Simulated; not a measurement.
**Nudged elastic band, with input and output: LiAl8As8 (part 3 of 3)**

The same run, continued: LiAl8As8 (defect cell, 17 atoms in the cell); DFT PBEsol, scalar-relativistic, plane waves, PAW, no spin polarisation; cutoff 420 eV, 2×2×2 k-mesh, Gaussian smearing of 0.02 eV. The structure derives from a Materials Project entry. It belongs to a series of runs on one base structure; here: climbing-image band for the jump of Li by 4.01 A.

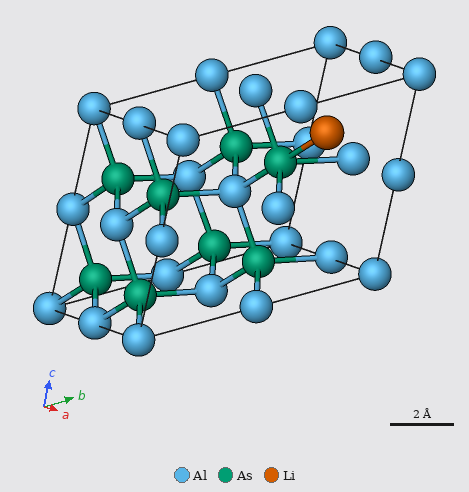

*The structure as given in the input (ball-and-stick view of the cell of the calculation, seen slightly off an axis). An atom can appear more than once, as a periodic image.*

The last band as extended XYZ (Å, eV, eV/Å)
```
17
Lattice="0.0000 5.6758 -5.6758 5.6758 5.6758 0.0000 5.6758 0.0000 -5.6758" Properties=species:S:1:pos:R:3:forces:R:3 image=0 energy=-42909.56112
Al    2.8457    2.8458   -5.6363    0.0002   0.0001  -0.0001
Al    5.6840    5.6837   -5.6836   -0.0002  -0.0001   0.0002
Al    2.8455    0.0549   -2.8453    0.0002   0.0000   0.0001
Al    5.6366    2.8456   -2.8457    0.0000   0.0000   0.0001
Al    0.0550    2.8455   -2.8454   -0.0001   0.0001   0.0001
Al    2.8457    5.6364   -2.8458    0.0001   0.0000   0.0001
Al    0.0071    0.0074   -0.0075    0.0008   0.0004   0.0000
Al    2.8455    2.8453   -0.0548    0.0002   0.0001   0.0000
As    1.4186    1.4186   -1.4186    0.0004   0.0002  -0.0002
As    4.2720    4.2720   -1.4191   -0.0001   0.0000  -0.0001
As    1.4188    4.2722   -4.2722    0.0002   0.0000  -0.0001
As    4.2736    7.0935   -4.2734   -0.0002   0.0000   0.0000
As    4.2721    1.4190   -4.2720    0.0000   0.0001   0.0000
As    7.0938    4.2734   -4.2734   -0.0001  -0.0002   0.0000
As    4.2737    4.2736   -7.0934   -0.0001  -0.0001  -0.0001
As    7.0940    7.0938   -7.0937   -0.0002  -0.0001  -0.0001
Li    8.5221    8.5217   -8.5215   -0.0011  -0.0005   0.0001
17
Lattice="0.0000 5.6758 -5.6758 5.6758 5.6758 0.0000 5.6758 0.0000 -5.6758" Properties=species:S:1:pos:R:3:forces:R:3 image=1 energy=-42909.23458
Al    2.8971    2.7663   -5.5734   -0.0429   0.0430  -0.0117
Al    5.5890    5.7502   -5.5888   -0.0235   0.0235   0.0235
Al    2.8972    0.0898   -2.8971   -0.0432  -0.0117   0.0432
Al    5.5736    2.7663   -2.8970    0.0117   0.0430   0.0429
Al    0.0144    2.8553   -2.8079    0.0010   0.0256   0.0255
Al    2.8081    5.6492   -2.8080   -0.0256  -0.0012   0.0256
Al    0.1218   -0.1342   -0.1217   -0.0376   0.0378   0.0376
Al    2.8081    2.8553   -0.0142   -0.0255   0.0256  -0.0010
As    1.4560    1.4174   -1.4558   -0.0265   0.0138   0.0265
As    4.2459    4.2075   -1.4558   -0.0138   0.0265   0.0265
As    1.4559    4.2075   -4.2458   -0.0265   0.0265   0.0138
As    4.1821    7.1572   -4.1820   -0.0293   0.0294   0.0293
As    4.3801    1.2833   -4.3800   -0.0467   0.0468   0.0467
As    7.0464    4.2928   -4.2748   -0.0290   0.0291   0.0058
As    4.2750    4.2928   -7.0463   -0.0058   0.0291   0.0290
As    7.0464    7.0643   -7.0463   -0.0290   0.0059   0.0290
Li    8.1338    8.8812   -8.1337    0.3925  -0.3928  -0.3925
17
Lattice="0.0000 5.6758 -5.6758 5.6758 5.6758 0.0000 5.6758 0.0000 -5.6758" Properties=species:S:1:pos:R:3:forces:R:3 image=2 energy=-42908.91272
Al    2.9164    2.7192   -5.5329    0.0003   0.0000  -0.0002
Al    5.5867    5.7247   -5.5866    0.0000   0.0000   0.0000
Al    2.9165    0.1025   -2.9164    0.0000   0.0002   0.0000
Al    5.5330    2.7192   -2.9163    0.0002   0.0000  -0.0003
Al   -0.0145    2.8274   -2.8080    0.0001   0.0000   0.0000
Al    2.8082    5.6502   -2.8081   -0.0001  -0.0003   0.0001
Al    0.1351   -0.1753   -0.1350   -0.0001   0.0002   0.0001
Al    2.8082    2.8274    0.0146    0.0000   0.0000  -0.0001
As    1.4572    1.4023   -1.4571    0.0000   0.0001   0.0000
As    4.2331    4.1785   -1.4570   -0.0002   0.0001   0.0001
As    1.4571    4.1785   -4.2330   -0.0001   0.0001   0.0002
As    4.1865    7.1250   -4.1864    0.0000   0.0000   0.0000
As    4.4036    1.2321   -4.4035    0.0001  -0.0001  -0.0001
As    7.0504    4.2609   -4.2534   -0.0002   0.0001   0.0000
As    4.2535    4.2609   -7.0503    0.0000   0.0001   0.0002
As    7.0504    7.0580   -7.0503   -0.0001  -0.0002   0.0001
Li    7.6762    9.3111   -7.6761    0.0000  -0.0003   0.0000
17
Lattice="0.0000 5.6758 -5.6758 5.6758 5.6758 0.0000 5.6758 0.0000 -5.6758" Properties=species:S:1:pos:R:3:forces:R:3 image=3 energy=-42909.04288
Al    2.9089    2.7076   -5.6019   -0.0154  -0.0053  -0.0063
Al    5.6455    5.6447   -5.6453   -0.0018  -0.0151   0.0017
Al    2.8936   -0.0027   -2.8934   -0.0050  -0.0104   0.0050
Al    5.6019    2.7075   -2.9089    0.0064  -0.0054   0.0154
Al   -0.0086    2.7724   -2.8400   -0.0023  -0.0139  -0.0060
Al    2.8403    5.6262   -2.8402    0.0161  -0.0133  -0.0162
Al    0.0053   -0.0701   -0.0051   -0.0028  -0.0036   0.0028
Al    2.8401    2.7724    0.0088    0.0060  -0.0139   0.0023
As    1.4341    1.3462   -1.4339   -0.0025   0.0094   0.0025
As    4.2644    4.1743   -1.4385    0.0040   0.0073   0.0001
As    1.4387    4.1743   -4.2642   -0.0001   0.0073  -0.0040
As    4.2402    7.0501   -4.2400    0.0064  -0.0042  -0.0064
As    4.3007    1.2929   -4.3006   -0.0068   0.0089   0.0069
As    7.0849    4.1972   -4.2407    0.0042   0.0011  -0.0118
As    4.2408    4.1972   -7.0847    0.0118   0.0012  -0.0041
As    7.0872    7.0488   -7.0871    0.0033  -0.0010  -0.0034
Li    7.1667    9.7634   -7.1668   -0.0213   0.0508   0.0214
17
Lattice="0.0000 5.6758 -5.6758 5.6758 5.6758 0.0000 5.6758 0.0000 -5.6758" Properties=species:S:1:pos:R:3:forces:R:3 image=4 energy=-42908.94451
Al    2.9770    2.7115   -5.5977   -0.0139  -0.0065   0.0119
Al    5.7223    5.6430   -5.7221   -0.0189   0.0019   0.0189
Al    2.7161   -0.1876   -2.7160    0.0214   0.0273  -0.0214
Al    5.5978    2.7114   -2.9769   -0.0119  -0.0065   0.0139
Al    0.0419    2.8052   -2.8693   -0.0129  -0.0059   0.0079
Al    2.9315    5.7153   -2.9314   -0.0202  -0.0132   0.0202
Al   -0.0957    0.0917    0.0958    0.0051  -0.0256  -0.0051
Al    2.8694    2.8052   -0.0417   -0.0079  -0.0059   0.0129
As    1.3792    1.3757   -1.3791    0.0007  -0.0051  -0.0007
As    4.2774    4.2524   -1.4621   -0.0043  -0.0145   0.0127
As    1.4623    4.2524   -4.2773   -0.0127  -0.0145   0.0043
As    4.3388    7.1034   -4.3387   -0.0215  -0.0106   0.0216
As    4.1028    1.2363   -4.1027    0.0204   0.0004  -0.0204
As    7.0658    4.1596   -4.2927   -0.0035   0.0025   0.0137
As    4.2928    4.1596   -7.0657   -0.0137   0.0025   0.0035
As    7.1450    7.0729   -7.1448   -0.0136  -0.0054   0.0136
Li    6.6873    9.4942   -6.6871    0.1075   0.0794  -0.1076
17
Lattice="0.0000 5.6758 -5.6758 5.6758 5.6758 0.0000 5.6758 0.0000 -5.6758" Properties=species:S:1:pos:R:3:forces:R:3 image=5 energy=-42909.12708
Al    2.9600    2.7623   -5.6218    0.0077   0.0361  -0.0356
Al    5.7212    5.6467   -5.7211    0.0184   0.0033  -0.0184
Al    2.7213   -0.1492   -2.7212    0.0235   0.0267  -0.0235
Al    5.6220    2.7623   -2.9598    0.0356   0.0361  -0.0078
Al    0.0428    2.8424   -2.8403    0.0208   0.0275   0.0003
Al    2.9378    5.7502   -2.9377    0.0251   0.0278  -0.0251
Al   -0.0613    0.0977    0.0615    0.0438   0.0048  -0.0438
Al    2.8404    2.8424   -0.0427   -0.0003   0.0275  -0.0208
As    1.3889    1.4066   -1.3888    0.0267   0.0225  -0.0267
As    4.2468    4.2905   -1.4755   -0.0016   0.0260  -0.0295
As    1.4756    4.2905   -4.2467    0.0295   0.0260   0.0016
As    4.3464    7.1472   -4.3463    0.0247   0.0308  -0.0247
As    4.1315    1.2788   -4.1314    0.0408   0.0295  -0.0408
As    7.0705    4.1980   -4.2850    0.0233   0.0275  -0.0142
As    4.2851    4.1980   -7.0703    0.0142   0.0275  -0.0233
As    7.1551    7.0658   -7.1549    0.0276  -0.0070  -0.0276
Li    6.1547    8.9721   -6.1546   -0.3599  -0.3726   0.3599
17
Lattice="0.0000 5.6758 -5.6758 5.6758 5.6758 0.0000 5.6758 0.0000 -5.6758" Properties=species:S:1:pos:R:3:forces:R:3 image=6 energy=-42909.56112
Al    2.8929    2.8455   -5.6833   -0.0001   0.0001   0.0001
Al    5.6836    5.6364   -5.6837    0.0001   0.0000   0.0001
Al    2.8450    0.0074   -2.8454    0.0008   0.0004   0.0000
Al    5.6834    2.8453   -2.8927    0.0002   0.0001   0.0000
Al    0.0078    2.8458   -2.7984    0.0002   0.0001  -0.0001
Al    2.8461    5.6837   -2.8457   -0.0002  -0.0001   0.0002
Al    0.0076    0.0549   -0.0074    0.0002   0.0000   0.0001
Al    2.7987    2.8456   -0.0078    0.0000   0.0000   0.0001
As    1.4342    1.4190   -1.4341    0.0000   0.0001   0.0000
As    4.2559    4.2734   -1.4355   -0.0001  -0.0002   0.0000
As    1.4358    4.2736   -4.2555   -0.0001  -0.0001  -0.0001
As    4.2561    7.0938   -4.2558   -0.0002  -0.0001  -0.0001
As    4.2565    1.4186   -4.2565    0.0004   0.0002  -0.0002
As    7.1099    4.2720   -4.2570   -0.0001   0.0000  -0.0001
As    4.2567    4.2722   -7.1101    0.0002   0.0000  -0.0001
As    7.1115    7.0935   -7.1113   -0.0002   0.0000   0.0000
Li    5.6842    8.5217   -5.6836   -0.0011  -0.0005   0.0001
```

This output came from the following input.

Input
```yaml
crystal:
  lattice:
    - [0.0, 5.675801601, -5.675801601]
    - [5.675801601, 5.675801601, 0.0]
    - [5.675801601, 0.0, -5.675801601]
  atoms:
    - { symbol: Al, position: [0.496522381, 0.004864598, 0.4965107061] }
    - { symbol: Al, position: [0.5006621347, 0.5007298712, 0.5007094034] }
    - { symbol: Al, position: [0.0048126494, 0.0048542122, 0.4964917703] }
    - { symbol: Al, position: [0.0048191943, 0.4965395709, 0.4965472666] }
    - { symbol: Al, position: [0.496488773, 0.0048485347, 0.0048345902] }
    - { symbol: Al, position: [0.496536211, 0.4965172582, 0.0048489972] }
    - { symbol: Al, position: [0.0006862756, 0.0006102666, 0.0006410975] }
    - { symbol: Al, position: [0.0048114785, 0.4964965968, 0.0048398679] }
    - { symbol: As, position: [0.1249695079, 0.124972506, 0.1249689788] }
    - { symbol: As, position: [0.1250055045, 0.6276560817, 0.125015556] }
    - { symbol: As, position: [0.6277173334, 0.1249902002, 0.124984444] }
    - { symbol: As, position: [0.6248743287, 0.6249082721, 0.1280494672] }
    - { symbol: As, position: [0.1249944955, 0.1250097998, 0.6276798879] }
    - { symbol: As, position: [0.1280031056, 0.6249210261, 0.6249060575] }
    - { symbol: As, position: [0.6248705444, 0.1280727403, 0.6248890397] }
    - { symbol: As, position: [0.6248931329, 0.6249385366, 0.6249215754] }
    - { symbol: Li, position: [0.7506470266, 0.7507673463, 0.7507206046] }
basis:
  ecutwfc: 420
  xc_grid: 2
kpoints:
  mp_grid: { grid: [2, 2, 2], shift: [0.0, 0.0, 0.0] }
hamiltonian:
  xc: pbesol
scf:
  occupations: { method: gaussian, width: 0.02 }
output:
  forces: true
neb:
  images: 5
  f_tol: 0.05
  max_iterations: 70
  order_check: false
  final_atoms:
    - { symbol: Al, position: [0.496488773, 0.0048485347, 0.5048345902] }
    - { symbol: Al, position: [0.496536211, 0.4965172582, 0.5048489972] }
    - { symbol: Al, position: [0.0006862756, 0.0006102666, 0.5006410975] }
    - { symbol: Al, position: [0.0048114785, 0.4964965968, 0.5048398679] }
    - { symbol: Al, position: [0.496522381, 0.004864598, -0.0034892939] }
    - { symbol: Al, position: [0.5006621347, 0.5007298712, 0.0007094034] }
    - { symbol: Al, position: [0.0048126494, 0.0048542122, -0.0035082297] }
    - { symbol: Al, position: [0.0048191943, 0.4965395709, -0.0034527334] }
    - { symbol: As, position: [0.1249944955, 0.1250097998, 0.1276798879] }
    - { symbol: As, position: [0.1280031056, 0.6249210261, 0.1249060575] }
    - { symbol: As, position: [0.6248705444, 0.1280727403, 0.1248890397] }
    - { symbol: As, position: [0.6248931329, 0.6249385366, 0.1249215754] }
    - { symbol: As, position: [0.1249695079, 0.124972506, 0.6249689788] }
    - { symbol: As, position: [0.1250055045, 0.6276560817, 0.625015556] }
    - { symbol: As, position: [0.6277173334, 0.1249902002, 0.624984444] }
    - { symbol: As, position: [0.6248743287, 0.6249082721, 0.6280494672] }
    - { symbol: Li, position: [0.7506470266, 0.7507673463, 0.2507206046] }
```

Launched with:
```bash
dft run input.yaml --threads 4 --pin off --max-ram 10240MiB --backend cpu --events-out ev --progress --plain --runs-dir out
```

Summary

| quantity | value |
| --- | --- |
| outcome | converged |
| highest image above the start | 0.648 eV |
| highest image above the end | 0.648 eV |
| electrons treated | 147 |
| hardware | 4 threads of Intel Xeon (Granite Rapids), 32 GiB of memory available, shared host |
| wall time | 2.4 min (CPU time 6.4 min) |
| peak memory | 2.1 GiB |

The order of the saddle point was not checked.
